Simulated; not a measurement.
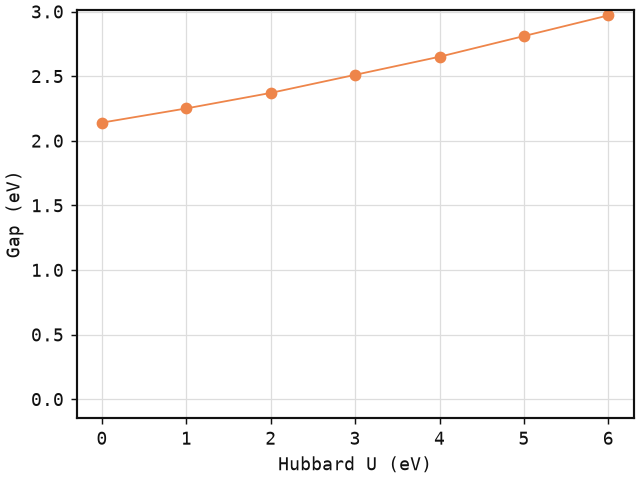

Band gap on the k mesh against U.

System: anatase TiO₂, space group I4_1/amd (No. 141), 6 atoms in the primitive cell; a = 3.784 Å, c = 9.515 Å (tetragonal axes). A Hubbard U on Ti d is varied. Level of theory: PBE, built-in PAW, no spin polarisation, no spin-orbit coupling, 10×10×10 k mesh in the self-consistent step, 420 eV cutoff, Fermi-Dirac smearing of 0.05 eV.

What does U do to the gap?

Answer. The gap goes from 2.14 eV at U = 0 eV to 2.97 eV at U = 6 eV. It grows by about 0.14 eV for each eV of U.

| U (eV) | gap (eV) |
| --- | --- |
| 0 | 2.14 |
| 1 | 2.25 |
| 2 | 2.37 |
| 3 | 2.51 |
| 4 | 2.65 |
| 5 | 2.81 |
| 6 | 2.97 |

LDA, GGA and most meta-GGA functionals understate gaps. The size of a U depends on the program's projectors, so values don't carry over to other programs.

Cost: 7 timed runs behind this (inputs of 6 atoms) took 12 to 14 s of wall time each (median 12 s), on 2 threads of Intel Xeon 6975P-C (Granite Rapids). The hosts were shared with other jobs. The program was a development build.
